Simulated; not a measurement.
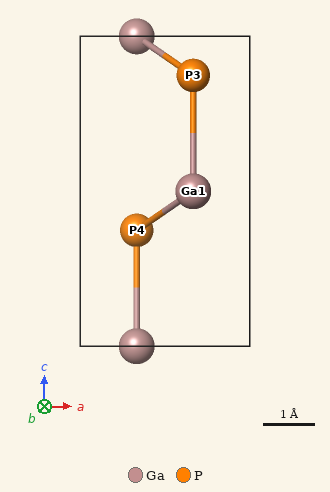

The structure as given in the input (ball-and-stick view of the cell of the calculation, along the b axis; atoms are numbered from 1 in the order of the input). Near neighbours in the crystal (not all of them lie inside the picture): Ga has 4 P at 2.30 to 2.37 Å; P has 4 Ga at 2.30 to 2.37 Å.

# Two runs on GaP

System: GaP (P6₃mc, 4 atoms in the cell).
Method of run A: DFT PBE, scalar-relativistic, plane waves, PAW, no spin polarisation.

The structure derives from a Materials Project entry. Text and figures count atoms from 1; the logs count them from 0 in places.

### Input file, run A
```yaml
crystal:
  lattice:
    - [3.8811120725, 0.0, 0.0]
    - [-1.9405560363, 3.3611416497, 0.0]
    - [0.0, 0.0, 6.1379329358]
  atoms:
    - { symbol: Ga, position: [0.6666666667, 0.3333333333, 0.4999502976] }
    - { symbol: Ga, position: [0.3333333333, 0.6666666667, 0.9999502976] }
    - { symbol: P, position: [0.6666666667, 0.3333333333, 0.8740497024] }
    - { symbol: P, position: [0.3333333333, 0.6666666667, 0.3740497024] }
basis:
  ecutwfc: 420
kpoints:
  mp_grid: { grid: [9, 9, 4] }
hamiltonian:
  xc: pbe
scf:
  occupations: { method: gaussian, width: 0.05 }
output:
  forces: true
  stress: true
  eigenvalues: true
```

Hardware: 1 thread of an Arm (aarch64) CPU, shared host.

### Output, shortened to warnings, some set-up lines, iterations and results (run A)
```
Basis set: ecut = 420 eV, 1581 PW (Γ), exchange–correlation on 54×54×90 points (8 copies of the dense FFT grid, shifted against one another)
Symmetry: 12 space group operations
k-points: 36 of 324 (time reversal used)
Initial density: superposition of atomic densities (neutral atoms: chi_scale 0, normalization atom), corrected by the library's trained network
[...]
SCF iter   1: F=—  HF=-9078.991080 eV  |F-HF|=—  |Δ(HF+E_count)|=         —  Δρ=1.34e-3  dr2=2.08e-3  ethr=1.77e-3  ⟨swp⟩=6.3  Hψ=4012  notcnv=0
SCF iter   2: F=—  HF=-9078.987557 eV  |F-HF|=—  |Δ(HF+E_count)|=   3.52e-3  Δρ=9.21e-4  dr2=4.47e-4  ethr=5.77e-6  ⟨swp⟩=2.9  Hψ=1839  notcnv=0
SCF iter   3: F=—  HF=-9078.987420 eV  |F-HF|=—  |Δ(HF+E_count)|=   1.38e-4  Δρ=3.58e-4  dr2=1.19e-4  ethr=1.24e-6  ⟨swp⟩=2.0  Hψ=1176  notcnv=0
SCF iter   4: F=—  HF=-9078.987464 eV  |F-HF|=—  |Δ(HF+E_count)|=   4.39e-5  Δρ=1.25e-4  dr2=1.71e-5  ethr=3.30e-7  ⟨swp⟩=2.0  Hψ=1041  notcnv=0
SCF iter   5: F=—  HF=-9078.987482 eV  |F-HF|=—  |Δ(HF+E_count)|=   1.78e-5  Δρ=4.32e-5  dr2=1.78e-6  ethr=4.75e-8  ⟨swp⟩=3.0  Hψ=1508  notcnv=0
SCF iter   6: F=-9078.987484 eV  HF=-9078.987484 eV  |F-HF|=1.79e-8  |Δ(HF+E_count)|=   2.11e-6  Δρ=9.27e-6  dr2=4.56e-8  ethr=2.78e-10  ⟨swp⟩=5.4  Hψ=4128  notcnv=0
SCF 1 converged in 6 iterations: F = -9078.987484 eV  dr2 = 4.56e-8
SCF converged after 6 iterations
Free energy (F): -9078.987484 eV
Harris-Foulkes:  -9078.987484 eV  (|F-HF|=1.79e-8)
Internal energy: -9078.987484 eV  (E = F + TS)
E sigma→0 (E₀):  -9078.987484 eV
Fermi energy:    7.808205 eV
--- Per-component energies (eV) ---
  E_band       = -112.502020
  E_kinetic    = 373.506822
  E_local      = -4394.159221  (includes V_loc(G=0)·N_el)
  E_nonlocal   = 917.774349
  E_hartree    = 2033.377074
  E_xc         = -261.971744
  E_vxc        = -238.605942  (∫ρ·V_xc dr)
  E_paw        = -5116.648179  (= ΣΔE_a)
  E_vpaw       = -837.763571  (= ΣTr[D̂ρ^β])
  E_aug_tail   = -0.000196  (compensation charges beyond the density's cutoff)
  E_ewald      = -2630.866390
  E_smearing   = -0.000000  (= −TS)
  E_closure    = -0.000000  (closes the sum)
  Σ components = -9078.987484   (vs F -9078.987484, Δ=0.00e0)
--- Forces (eV/Å), atoms counted from 1 ---
  atom   1  Ga    -0.00000000     0.00000000    -0.42673643
  atom   2  Ga     0.00000000    -0.00000000    -0.42673643
  atom   3  P     -0.00000000     0.00000000     0.42673215
  atom   4  P      0.00000000    -0.00000000     0.42673215
  max |Σ_I F_I| component: 8.57e-6 eV/Å
--- Stress (GPa, compression-positive) ---
        0.842974       0.000000      -0.000000
        0.000000       0.842974       0.000000
       -0.000000       0.000000       9.603697
  P = ⅓ Tr σ = 3.7632 GPa (37.632 kbar)
```

Run B used a changed input.

### The two runs side by side

```csv
quantity,run A,run B
outcome,converged,converged
free energy per atom (eV),−2269.7469,−2269.6629
gap on the mesh (eV),1.02,0.70
pressure (GPa),3.76,9.06
volume per atom (Å³),20.02,19.18
largest force (eV/Å),0.427,1.209
SCF iterations,6,6
irreducible k-points,36,36
plane waves at Γ,1581,1519
wall time (shared host),7 s,7.9 s
```

Which change of the input explains these differences?

The change (lines with − go, lines with + come):
```diff
-    - [0.0, 0.0, 6.1379329358]
+    - [0.0, 0.0, 5.8821857302]
```

With the same functional and potentials, run B lies 84.0 meV per atom higher. The gap on the mesh goes from 1.02 to 0.70 eV. The pressure goes from 3.76 to 9.06 GPa. The largest force goes from 0.427 to 1.209 eV/Å. The volume per atom goes from 20.02 to 19.18 Å³. The number of SCF iterations is the same. The plane waves at Γ go from 1581 to 1519.

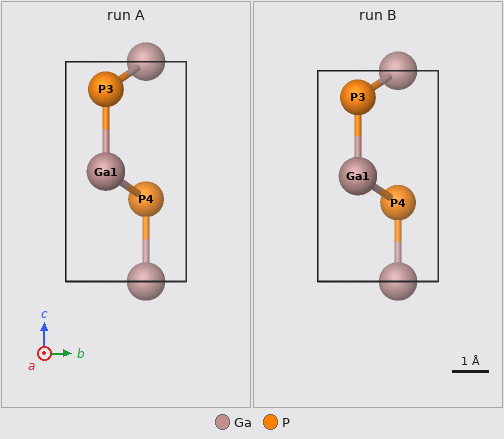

The two input geometries at one scale (ball-and-stick view of the cell of the calculation, along the a axis). No atom moves by more than 0.005 Å relative to the cell. Cell: a = b stay at 3.881 Å, c 6.138 → 5.882 Å (−4.2 %). Volume −4.2 %. Among the contacts that change: Ga–P 2.296 → 2.201 Å, Ga–P 2.370 → 2.360 Å.

### Output, shortened to warnings, some set-up lines, iterations and results (run B)
```
Basis set: ecut = 420 eV, 1519 PW (Γ), exchange–correlation on 54×54×80 points (8 copies of the dense FFT grid, shifted against one another)
Symmetry: 12 space group operations
k-points: 36 of 324 (time reversal used)
Initial density: superposition of atomic densities (neutral atoms: chi_scale 0, normalization atom), corrected by the library's trained network
[...]
SCF iter   1: F=—  HF=-9078.655514 eV  |F-HF|=—  |Δ(HF+E_count)|=         —  Δρ=1.21e-3  dr2=1.48e-3  ethr=1.77e-3  ⟨swp⟩=6.3  Hψ=4030  notcnv=0
SCF iter   2: F=—  HF=-9078.651754 eV  |F-HF|=—  |Δ(HF+E_count)|=   3.76e-3  Δρ=9.67e-4  dr2=3.70e-4  ethr=4.12e-6  ⟨swp⟩=2.9  Hψ=1860  notcnv=0
SCF iter   3: F=—  HF=-9078.651628 eV  |F-HF|=—  |Δ(HF+E_count)|=   1.26e-4  Δρ=4.05e-4  dr2=9.46e-5  ethr=1.03e-6  ⟨swp⟩=2.0  Hψ=1152  notcnv=0
SCF iter   4: F=—  HF=-9078.651666 eV  |F-HF|=—  |Δ(HF+E_count)|=   3.80e-5  Δρ=8.34e-5  dr2=5.20e-6  ethr=2.63e-7  ⟨swp⟩=3.0  Hψ=1489  notcnv=0
SCF iter   5: F=—  HF=-9078.651667 eV  |F-HF|=—  |Δ(HF+E_count)|=   1.14e-6  Δρ=2.77e-5  dr2=5.70e-7  ethr=1.44e-8  ⟨swp⟩=2.0  Hψ=1462  notcnv=0
SCF iter   6: F=-9078.651667 eV  HF=-9078.651667 eV  |F-HF|=1.34e-8  |Δ(HF+E_count)|=   5.01e-7  Δρ=9.41e-6  dr2=3.95e-8  ethr=2.78e-10  ⟨swp⟩=7.3  Hψ=3950  notcnv=0
SCF 1 converged in 6 iterations: F = -9078.651667 eV  dr2 = 3.95e-8
SCF converged after 6 iterations
Free energy (F): -9078.651667 eV
Harris-Foulkes:  -9078.651667 eV  (|F-HF|=1.34e-8)
Internal energy: -9078.651667 eV  (E = F + TS)
E sigma→0 (E₀):  -9078.651667 eV
Fermi energy:    8.192316 eV
--- Per-component energies (eV) ---
  E_band       = -96.712332
  E_kinetic    = 376.718061
  E_local      = -4344.076692  (includes V_loc(G=0)·N_el)
  E_nonlocal   = 917.824041
  E_hartree    = 2014.824285
  E_xc         = -263.563568
  E_vxc        = -240.681780  (∫ρ·V_xc dr)
  E_paw        = -5115.822241  (= ΣΔE_a)
  E_vpaw       = -836.133135  (= ΣTr[D̂ρ^β])
  E_aug_tail   = -0.000210  (compensation charges beyond the density's cutoff)
  E_ewald      = -2664.555344
  E_smearing   = -0.000000  (= −TS)
  E_closure    = -0.000000  (closes the sum)
  Σ components = -9078.651667   (vs F -9078.651667, Δ=0.00e0)
--- Forces (eV/Å), atoms counted from 1 ---
  atom   1  Ga     0.00000000     0.00000000    -1.20882568
  atom   2  Ga     0.00000000    -0.00000000    -1.20882568
  atom   3  P      0.00000000     0.00000000     1.20882140
  atom   4  P     -0.00000000    -0.00000000     1.20882140
  max |Σ_I F_I| component: 8.57e-6 eV/Å
--- Stress (GPa, compression-positive) ---
        1.838831       0.000000       0.000000
        0.000000       1.838831      -0.000000
        0.000000       0.000000      23.496947
  P = ⅓ Tr σ = 9.0582 GPa (90.582 kbar)
```
